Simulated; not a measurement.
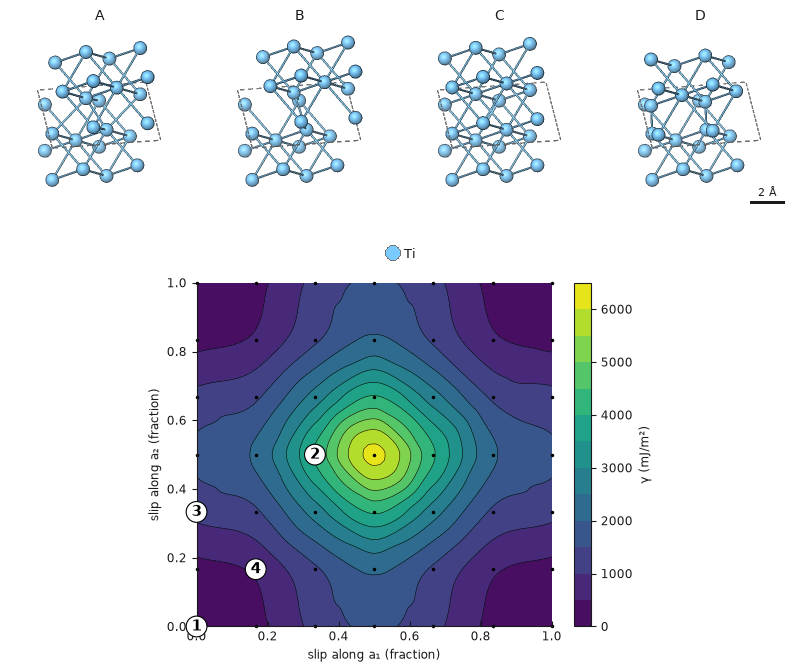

Energy scan for solid Ti (Im-3m), in which the crystal above a cut along the (0 0 1) plane of the conventional cell (between a plane of Ti below and one of Ti above, 1.64 Å apart) is slid rigidly over the whole in-plane cell (a gamma surface). One cut stands in each cell, which starts 9.8 Å high; nothing is relaxed, and the dashed outline marks the cut. The map is interpolated between the computed points (dots). The frames are shuffled; each belongs to one numbered point. Style: ball-and-stick. Shown: the layers on both sides of the cut, obliquely from above.

Method: DFT PBEsol, scalar-relativistic, plane waves, PAW. (plane-wave cutoff 420 eV; k-point mesh 14 × 14 × 5; occupations gaussian; smearing width 0.15 eV; no spin polarisation). Energies (free energies at the smearing named) are counted from the cell as listed in its source, which wasn't relaxed.

> Which frame belongs to which numbered point?

Point 1 is frame C, at (0.000, 0.000) and 0 mJ/m²; 2 is frame D, at (0.333, 0.500) and 4062 mJ/m²; 3 is frame B, at (0.000, 0.333) and 1139 mJ/m²; 4 is frame A, at (0.167, 0.167) and 590 mJ/m². The corners are the perfect crystal. The highest computed fault energy is 6142 mJ/m² at (0.50, 0.50), and the lowest away from the corners 355 mJ/m² at (0.00, 0.17). Relaxation across the fault would lower these values.

Timing: 10 of the runs behind this (PBEsol single point; inputs of 6 atoms) took 6.9 to 37 s of wall time each (median 20 s), on 2 threads of Intel Xeon 6975P-C (Granite Rapids). Launch command: `dft run input.yaml --threads 2 --pin off --max-ram 5120MiB --backend cpu --events-out ev --progress --plain --runs-dir out`. The hosts were shared with other jobs. The program was a development build.
